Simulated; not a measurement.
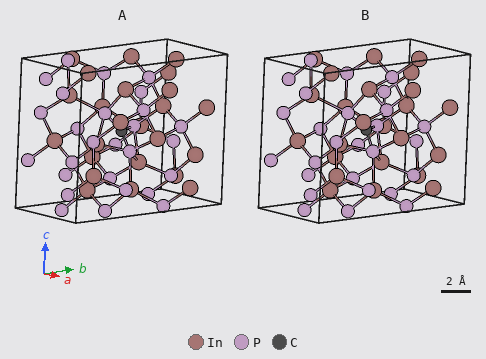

Two geometries of a defect cell of composition In$_{24}$P$_{24}$C (cell charge +1), drawn at one scale. One is the start of a relaxation, the other its converged end. Style: ball-and-stick. Shown: the cell of the calculation (origin shifted), slightly off an axis.

Computed with DFT PBE, scalar-relativistic, plane waves, PAW. Settings: plane-wave cutoff 420 eV; k-point mesh 2 × 2 × 2; occupations gaussian; smearing width 0.01 eV; mesh shifted by (0.5, 0.5, 0.5); collinear spin; atoms relaxed in a fixed cell; force threshold 0.025 eV/Å; at most 45 steps.

Which one is relaxed?

Answer. Structure B is the relaxed one. Case: C interstitial, charge +1, atoms relaxed at the host's cell. After 3 geometry steps the energy has fallen by 0.114 eV per cell of the calculation. The largest force component goes from 0.64 to 0.011 eV/Å. The atom that moves furthest is the C atom (0.18 Å along [1 1 1]). Largest moves by element: C 0.18 Å, In 0.08 Å, P 0.03 Å. The cell doesn't change. Some distances before and after: In–P 2.905 → 2.970 Å, In–P 2.591 → 2.615 Å, In–P 2.632 → 2.612 Å, In–P 2.581 → 2.564 Å. Bond angles that change, for instance: In–P–C 106.2° → 100.2°, In–P–C 157.7° → 162.2°, P–In–P 121.8° → 119.0°.

Limits of the set-up: the cell is charged, on a uniform background, and energies carry no finite-size correction.

Time and hardware: the PBE relaxation behind this (49 atoms in its input) took 5.6 min (wall time) on 4 threads of AMD EPYC 7B13 (Zen 3), with a peak memory of 5.9 GiB. Launch command: `dft run input.yaml --threads 4 --pin off --max-ram 10240MiB --backend cpu --events-out ev --progress --plain --runs-dir out`. The machine was shared, and the program was a development build.
